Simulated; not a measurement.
Cell and atoms:

Space group P6_3/mmc (No. 194). a = 3.089 Å, b = 3.089 Å, c = 5.766 Å, α = 90.00°, β = 90.00°, γ = 120.00°
```csv
atom,site,symmetry,x,y,z
Nb,2c,-6m2,0.3333,0.6667,0.2500
N,2a,-3m.,0.0000,0.0000,0.0000
```

Describe what this structure looks like.

Answer. Chemical formula NbN. It takes space group P6_3/mmc (No. 194) on a primitive hexagonal lattice. The structure is of the kind named anti-NiAs type. Cell content 2 Nb, 2 N; Z = 2. The neighbours of Nb are six N in a trigonal prismatic arrangement at 2.29 Å. Each N atom is coordinated by six Nb in a distorted octahedral arrangement at 2.29 Å. Some metal-metal contacts may not be counted. The bonds build a three-dimensional framework.

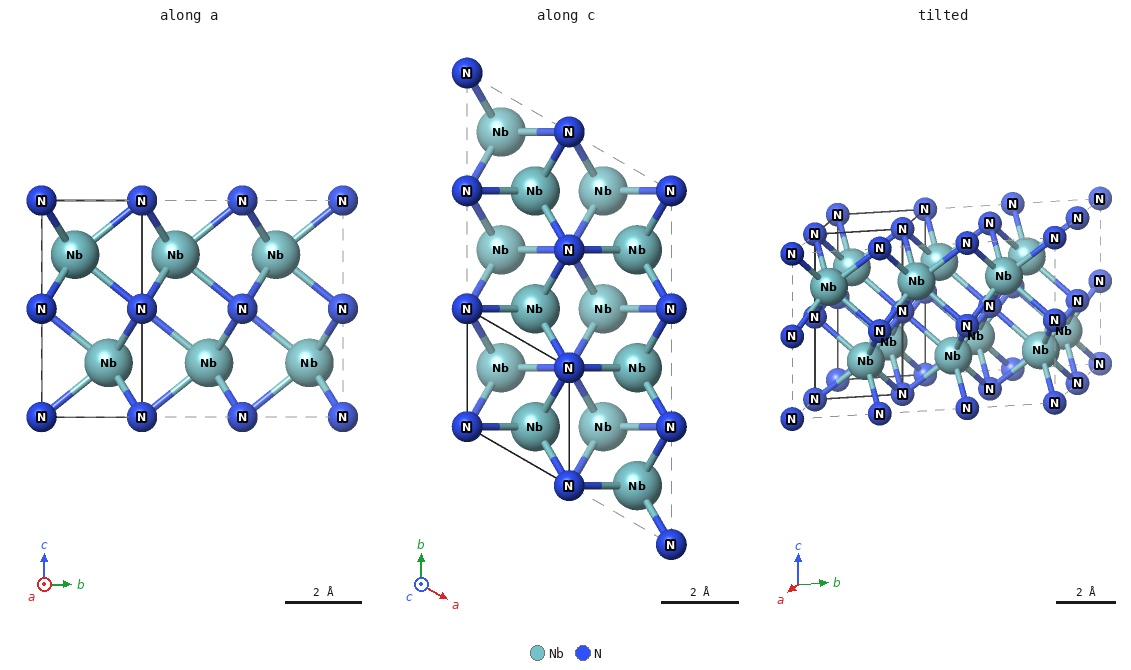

Ball-and-stick drawing of the structure, looking along the a axis, along the c axis and slightly off an axis. A block of 2×3×1 cells is shown, with one conventional unit cell in solid outline. Colours: niobium teal, nitrogen blue.

The cell started as a structure as deposited in the Crystallography Open Database. The cell was then strained or its atoms displaced on purpose. It was run through an electronic-structure code as a DFT input.

At this level of theory the cell isn't at rest (stretched, at -39 GPa), so its distances can differ from those at equilibrium, the more so the softer the solid.

The LDA single point behind this (4 atoms in its input) took 16 s (wall time) on one thread (processor not recorded). Command: `dft run input.yaml --threads 1 --pin off --max-ram 1331MiB --backend cpu --events-out ev --progress --plain --runs-dir out`. The program was a development build.
